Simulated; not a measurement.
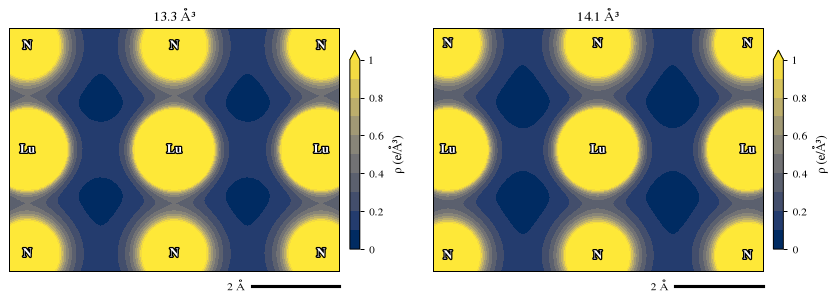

LuN. The valence pseudo-density of cells scaled evenly to different volumes (given per atom above each panel), on the (011̄) plane of each (indices in the axes of the cell below), at one length scale and on one colour scale.

The calculation used Kohn-Sham DFT of a periodic cell, PBEsol, built-in PAW.

Core electrons are frozen (PAW), and the valence fields are smoothed inside the atomic spheres.

The largest cell:

```yaml
crystal:
  lattice:
    - [0.00000, 2.41436, 2.41436]
    - [2.41436, 0.00000, 2.41436]
    - [2.41436, 2.41436, 0.00000]
  atoms:
    - { symbol: Lu, position: [0.00000, 0.00000, 0.00000] }
    - { symbol: N, position: [0.50000, 0.50000, 0.50000] }
```

| volume (Å³/atom) | Lu–N contact in the plane (Å) | ρ at its midpoint (e/Å³) | pressure (GPa) | 
| --- | --- | --- | --- |
| 13.26 | 2.367 | 0.406 | −3.6 | 
| 13.53 | 2.383 | ? | ? | 
| 14.07 | 2.414 | 0.368 | −12.5 | 

**Estimate the missing row, and compare with the calculation.**

Over the known rows ln ρ falls by 2.09 per Å of Lu–N distance (the line through the two), which gives 0.393 e/Å³ at 2.383 Å; the calculation gives 0.393 e/Å³. For the pressure, a straight line in volume between the neighbouring rows gives −6.6 GPa; the calculation gives −6.9, lower because pressure rises ever faster on compression.

Time and hardware: 3 timed runs behind this (PBEsol single point; inputs of 2 atoms) needed 2.2 to 2.5 s of wall time each, on one thread of Intel Xeon at 2.3 GHz. Launch command: `dft run input.yaml --threads 1 --pin off --max-ram 3584MiB --backend cpu --events-out ev --progress --plain --runs-dir out`. The hosts were shared, and the program was a development build.
